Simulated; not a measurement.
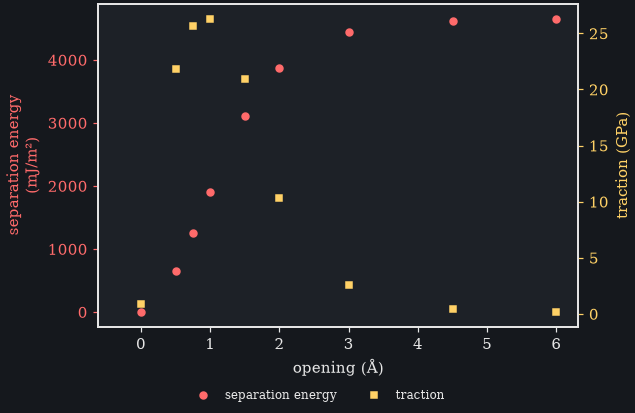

The plot gives the computed separation energy and traction against opening for ZnS, space group F-43m (No. 216).

Structure:
```
CELL_PARAMETERS angstrom
-2.70465 -2.70465 0.00000
2.70465 -2.70465 0.00000
0.00000 0.00000 10.81860
ATOMIC_POSITIONS crystal
Zn 0.00000 0.00000 0.93750
Zn 0.50000 0.50000 0.18750
Zn 0.00000 0.00000 0.43750
Zn 0.50000 0.50000 0.68750
S 0.50000 0.00000 0.31250
S 0.00000 0.50000 0.56250
S 0.50000 0.00000 0.81250
S 0.00000 0.50000 0.06250
```

Calculation: rigid opening of a crystal across a plane by lengthening cell vector c along the normal, one cut a cell, unrelaxed, by plane-wave density functional theory with PAW datasets, free energies less that of the undisturbed cell; scalar-relativistic. Level: r2SCAN, no spin polarisation.

| setting | value |
| --- | --- |
| wave cutoff | 500 eV |
| k mesh | 6×6×2 |
| occupations | Gaussian |
| smearing width | 0.05 eV |
| k shift | (0, 0, 0) (mesh steps) |
| start | as given |
| height of the cut | 0 (fraction of cell vector c) |

The points at opening −0.30 Å, −0.15 Å and 0.25 Å are left out of the plot. What values does the calculation give there?

```tsv
opening (Å)	separation energy (mJ/m²)	traction (GPa)
-0.30	272.5	-19.72
-0.15	58.6	-8.91
0.25	192.2	13.72
```

Note: gap closes along the scan on a mesh chosen for the insulator; reference crystal is not relaxed.

Timing: 12 of the runs behind this (r2SCAN single point; inputs of 8 atoms) needed 9.9 to 37 s of wall time each (median 23 s), on 2 threads of virtual AMD Turin (Zen 5). Launch command: `dft run input.yaml --threads 2 --pin off --max-ram 5120MiB --backend cpu --events-out ev --progress --plain --runs-dir out`. The hosts were shared with other jobs. The program was a development build.
